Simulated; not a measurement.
MnI2. A set of calculations on one system.

Space group P-3m1; not relaxed (largest force 0.4 eV/Å); spin-polarised. Net moment 5.0 μB in the 3-atom cell of the calculation; other magnetic orders weren't tried.

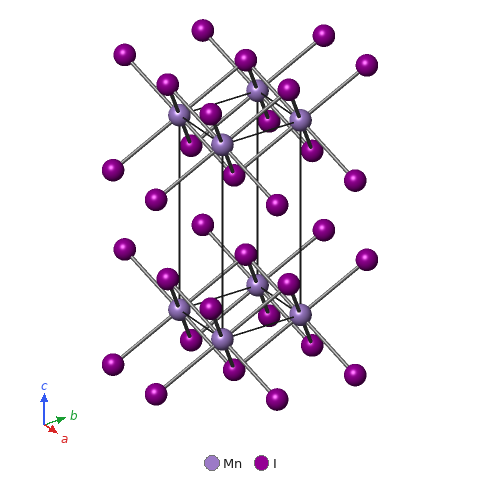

The conventional cell.

```yaml
crystal:
  lattice:
    - [4.16000, 0.00000, 0.00000]
    - [-2.08000, 3.60267, 0.00000]
    - [0.00000, 0.00000, 6.82000]
  atoms:
    - { symbol: Mn, position: [0.00000, 0.00000, 0.00000] }
    - { symbol: I, position: [0.33333, 0.66667, 0.25000] }
    - { symbol: I, position: [0.66667, 0.33333, 0.75000] }
```

All numbers below come from DFT PBE, scalar-relativistic, plane waves, PAW.

Core electrons are frozen (PAW), so the maps are meaningful between the atoms, not at the nuclei.

Part 1: Bonding charge

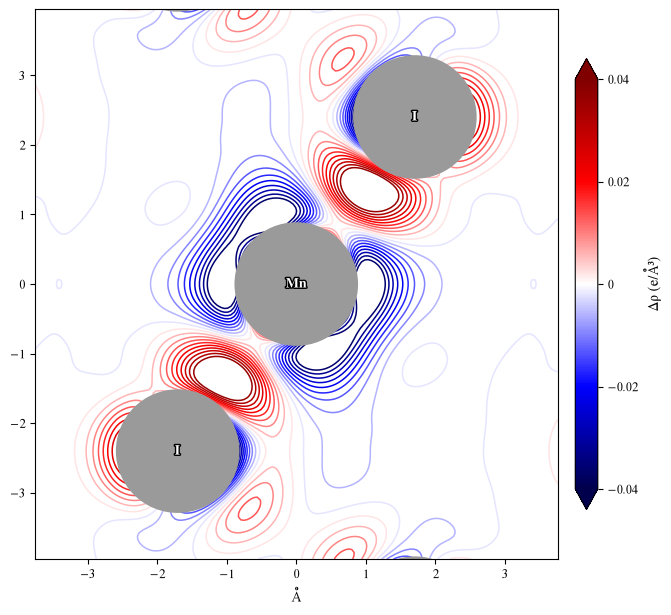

*Bonding charge density, ρ(crystal) − Σ ρ(neutral atoms): a map on the (110) plane of the conventional cell, with grey discs over the atomic cores. Cores are masked to 0.9 Å (Mn) and 0.9 Å (I).*

Where does charge go when the atoms form this crystal?

I–Mn (2.95 Å): Δρ is +0.04 e/Å³ at the midpoint.
Over the whole cell, outside the masked cores, the largest gain, 0.05 e/Å³, lies 1.2 Å from an iodine nucleus and 1.7 Å from a manganese one, and the largest loss, 0.05 e/Å³, lies 1.1 Å from a manganese nucleus.
The rearranged charge, half the integral of |Δρ|, is about 0.16 e an atom.
Bader charges: Mn +1.07 and I −0.53 e.

Part 2: Change of volume

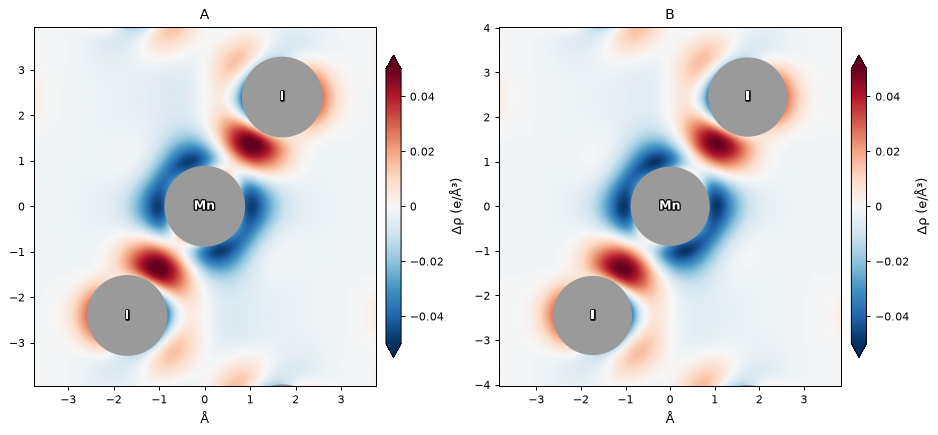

MnI2: deformation density on the (110) plane of the conventional cell at two volumes, with the same fractional coordinates and one colour scale. Grey discs cover the cores. Panel B has 106 % of the volume of panel A.

How do bonds, bonding charge and pressure respond to this change of volume?

From A to B, I–Mn goes from 2.95 to 3.00 Å, and Δρ at its midpoint from +0.042 to +0.039 e/Å³.
- The pressure is −0.5 GPa in A and −2.0 GPa in B.
- Bader charges in A: Mn +1.07 and I −0.53 e; in B: Mn +1.08 and I −0.54 e.
- The rearranged charge is 0.16 e an atom in A and 0.16 e in B.
- The net moment is 5.00 μB a cell in A and 5.00 μB in B.
- The scaled cell isn't relaxed: forces reach 0.6 eV/Å.

Part 3: Moving an atom

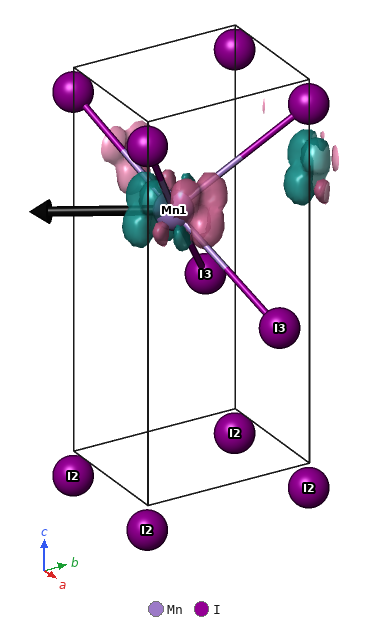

Mn1 was moved by 0.05 Å roughly along [−1 −1 0] in the axes of the cell drawn (arrow, not to scale). Change of the density less the rigid motion of the neutral atom's own density: teal surfaces at +0.006 and pink ones at −0.006 e/Å³, in the cell of the calculation (origin moved) seen slightly off an axis.

Not relaxed before the move (largest force component 0.4 eV/Å).

Describe the electronic response.

About 0.03 e is rearranged in the cell. Outside the cores the largest gain lies at the edge of the masked core of Mn, and the largest loss lies there too, on other sides.

How much does the computed force on the atom change?

The force on it changes by 0.07 eV/Å along the move, against it: a stiffness of about 1.3 eV/Å² for this sublattice shift.

Part 4: Holes and electrons

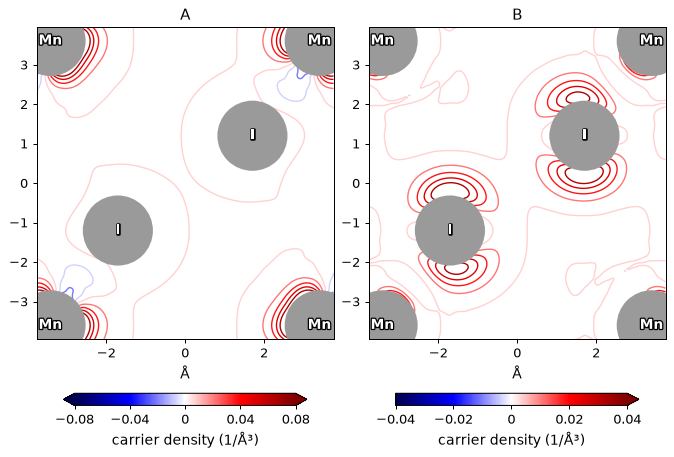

MnI2, doped once with holes and once with electrons (0.1 e in the calculation's cell of 3 atoms, uniform background, atoms fixed). Each panel shows the carrier's density (positive where it sits) on the (110) plane of the conventional cell; grey discs cover the cores. Cores are masked to 0.9 Å (Mn) and 0.9 Å (I).

Which panel shows the hole and which the electron?

A is the electron: outside the cores it is densest at the edge of the masked core of Mn; it divides as I about 70 % and Mn about 30 %. B is the hole: outside the cores it is densest 1.0 Å from an iodine nucleus; it divides as I about 85 % and Mn about 15 %. Shares are sums over atomic cells sized by the Bader volumes, which fill 15 % (Mn) and 85 % (I) of the cell, so only an excess over these marks a preference; they are shares of the net change, screening included, and the band-edge orbitals themselves can be more concentrated.

Part 5: Putting it together

Charge passes from Mn (Pauling electronegativity 1.55) to I (2.66), the direction that the scale predicts; the Bader charges fall short of whole formal charges, as they usually do. The two pressures give a mean stiffness −ΔP/Δln V of about 26 GPa over this range, with the atoms held at their fractional positions.

Run times: 39 s (base cell), 40 s (scaled cell), 2.9 min (moved atom), 41 s (electron) and 41 s (hole), on 2 threads of Arm Neoverse N1, with other jobs on the host.
